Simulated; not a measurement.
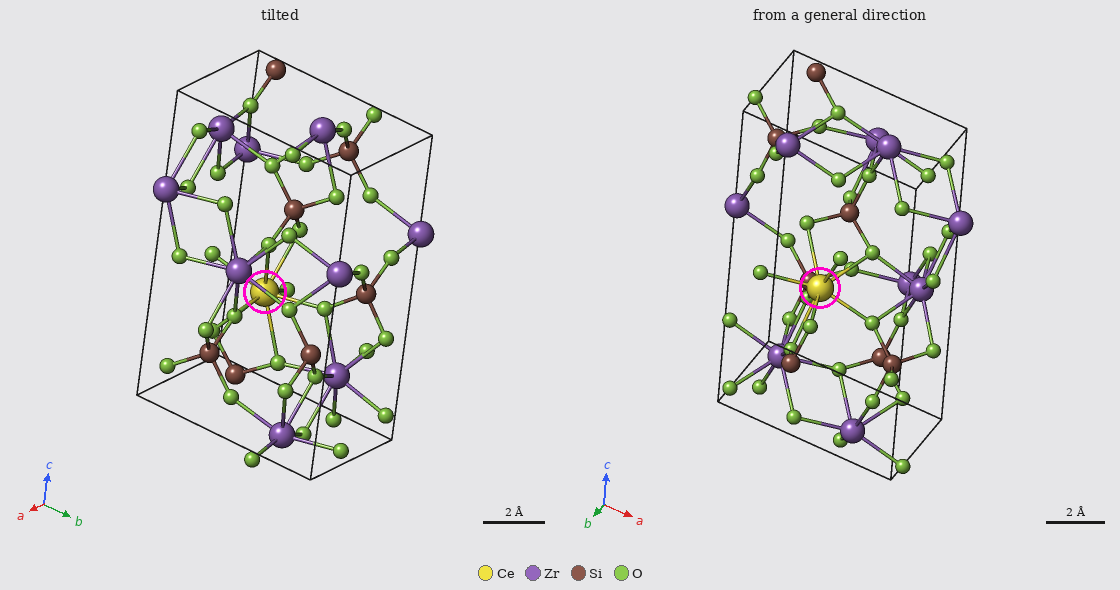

This ball-and-stick model is shown slightly off an axis and from a general direction. The box is the supercell; atoms on or close to its faces, edges and corners are drawn wherever they repeat. The host is ZrSiO₄, in a cell of 36 sites, and the cell is neutral. A ring marks the defect's site.

Q: How does this supercell depart from the perfect host?

A: Cerium on a zirconium site (a substitutional impurity). It is bonded to eight O at about 2.2 to 2.4 Å. Not all metal-metal contacts are counted.

The atoms were relaxed in the host's cell with DFT PBE+U, scalar-relativistic, plane waves, PAW.

Timing: the PBE+U relaxation behind this (36 atoms in its input) took 23 s (wall time) on 8 threads of Arm Neoverse V1, with a peak memory of 1.6 GiB. The machine was shared, so the time is rough. The program was a development build.
